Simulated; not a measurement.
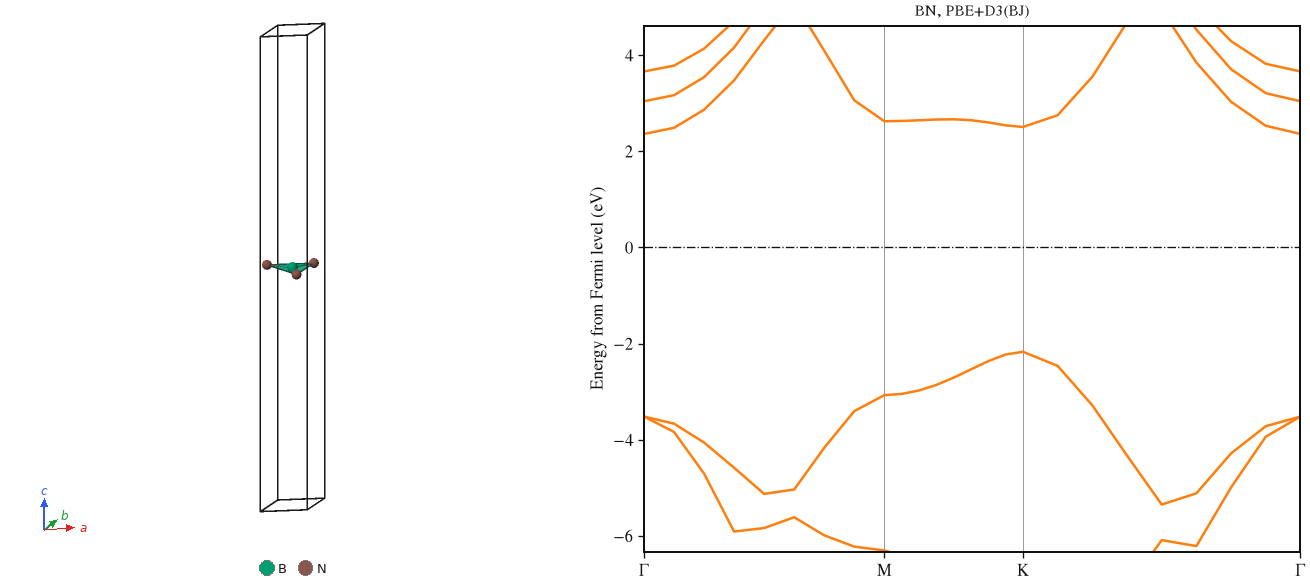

Describe the figure.

Band structure of BN (slab), 2 atoms in the cell, in a field of 0.2 V/Å along the normal, beside the structure. DFT PBE+D3(BJ), scalar-relativistic, plane waves, PAW, no spin polarisation, 10×10×1 k mesh. Energies are counted from the Fermi level.

The material is gapped. The gap along this path is 4.53 eV and indirect, from the valence-band top at K to the conduction-band bottom at Γ; the smallest direct gap is 4.68 eV, at K. The top valence level at K is a single band, not degenerate (spin aside). The direct gaps are 5.88 eV at Γ, 5.70 eV at M and 4.68 eV at K.

The PBE+D3(BJ) single point behind this (2 atoms in its input) needed 8.9 s of wall time on one thread (processor not recorded). The program was a development build.
